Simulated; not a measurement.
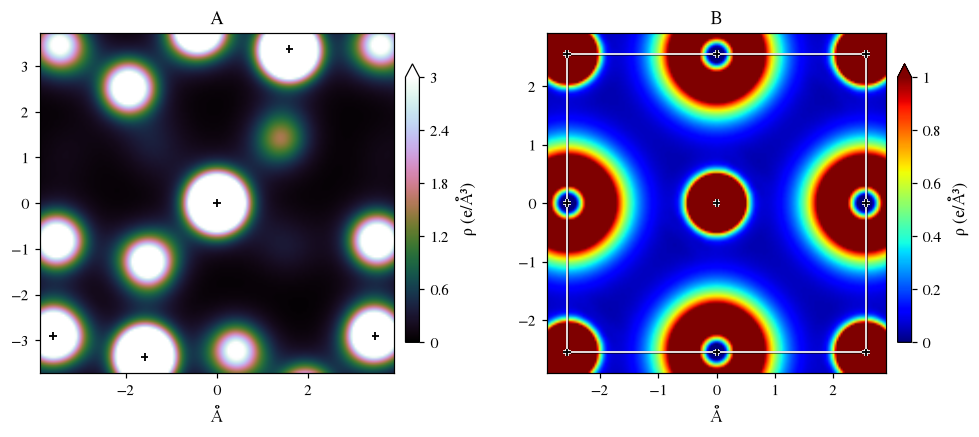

The valence charge density (pseudo) of 2 systems, each on a plane through atoms (crosses mark nuclei in the plane).

Theory: DFT r2SCAN, scalar-relativistic, plane waves, PAW.

System 1: SnO₂, the (111) plane of the conventional cell. Space group Pbcn; a cell that goes back to a database of computed crystals (as listed there, or changed since), not necessarily the ambient phase.

System 2: LiCl, the (010) plane of the conventional cell. Space group Fm-3m.

```yaml
crystal:
  lattice:
    - [5.11241, 0.00000, 0.00000]
    - [0.00000, 5.11241, 0.00000]
    - [0.00000, 0.00000, 5.11241]
  atoms:
    - { symbol: Li, position: [0.00000, 0.00000, 0.00000] }
    - { symbol: Li, position: [0.50000, 0.50000, 0.00000] }
    - { symbol: Li, position: [0.50000, 0.00000, 0.50000] }
    - { symbol: Li, position: [0.00000, 0.50000, 0.50000] }
    - { symbol: Cl, position: [0.50000, 0.00000, 0.00000] }
    - { symbol: Cl, position: [0.00000, 0.50000, 0.00000] }
    - { symbol: Cl, position: [0.00000, 0.00000, 0.50000] }
    - { symbol: Cl, position: [0.50000, 0.50000, 0.50000] }
```

> Which map belongs to which system?

Panel A is system 1, SnO₂: the plane holds Sn and O. Sn–O (2.06 Å): ρ is about 0.65 e/Å³ halfway. Panel B is system 2, LiCl: the plane holds Li and Cl. Li–Cl (2.56 Å): the density is about 0.22 e/Å³ at the midpoint.

Of two timed runs behind this (r2SCAN cell relaxation; inputs of 2 to 12 atoms), the shorter needed 8.2 s of wall time and the longer 2.9 min, on 2 threads of Intel Xeon Platinum 8259CL (Skylake/Cascade Lake). Launch command: `dft run input.yaml --threads 2 --pin off --max-ram 5120MiB --backend cpu --events-out ev --progress --plain --runs-dir out`. The hosts were shared, so the times are rough. The program was a development build.
